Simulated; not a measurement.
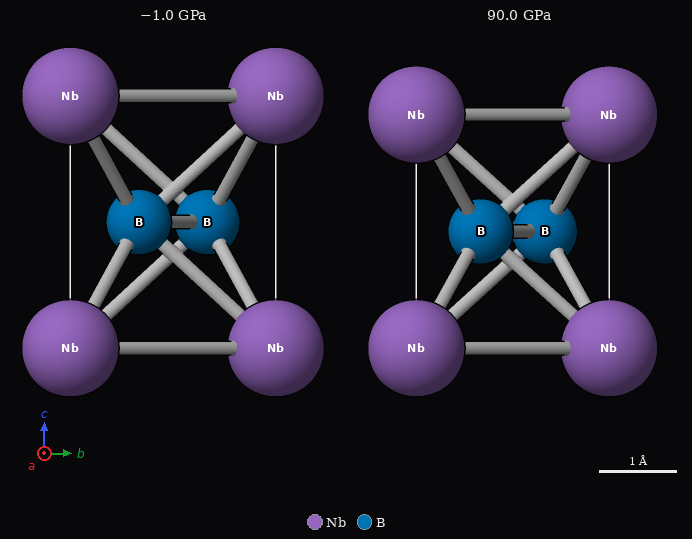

Solid NbB$_{2}$ (set up in P6/mmm), relaxed (cell and atoms) at several target pressures. The picture shows the first and the last member. A ball-and-stick model of the cell of the calculation, seen along the a axis.

Computed with an electronic-structure code: DFT PBEsol, scalar-relativistic, plane waves, PAW. Settings: plane-wave cutoff 420 eV; k-point mesh 15 × 15 × 12 at −1.0 to 50.0, 18 × 18 × 14 at 90.0 GPa; occupations gaussian; smearing width 0.1 eV; no spin polarisation; cell and atoms relaxed; force threshold 0.008 eV/Å.

```csv
pressure (GPa),volume (Å³/atom),a (Å),c (Å)
−1.0,9.129,3.098,3.296
0.0,9.099,3.094,3.292
1.0,9.068,3.091,3.287
4.0,8.981,3.082,3.275
12.0,?,?,?
25.0,8.467,3.026,3.202
50.0,8.002,2.973,3.136
90.0,7.445,2.907,3.051
```

**One row is withheld. What does the calculation give there?**

Murnaghan's form V = V₀(1 + B′P/B₀)^(−1/B′), with V₀ = 9.099 Å³ from the row at zero pressure, fits the other rows with B₀ = 304 GPa and B′ = 3.66 (largest miss 0.002 Å³). At 12.0 GPa it gives 9.099 × (1 + 3.66 × 12.0/304)^(−1/3.66) = 8.770 Å³ per atom. The calculation gives 8.768 Å³/atom (a = 3.059 Å, c = 3.245 Å). The estimate is 0.002 Å³/atom too high. From the first member to the last: Nb–Nb 3.296 → 3.051 Å, Nb–Nb 3.098 → 2.907 Å, B–Nb 2.432 → 2.268 Å.

The whole series:

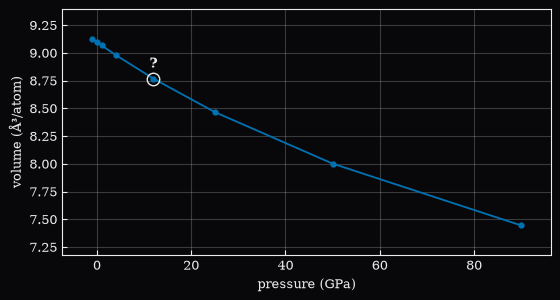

Run times: 8 of the runs behind this (inputs of 3 atoms) needed 11 to 22 s of wall time each (median 14 s), on one thread (processor not recorded). Among them: PBEsol cell relaxation, 22 s. Launch command: `dft run input.yaml --threads 1 --pin off --max-ram 1331MiB --backend cpu --events-out ev --progress --plain --runs-dir out`. The program was a development build.
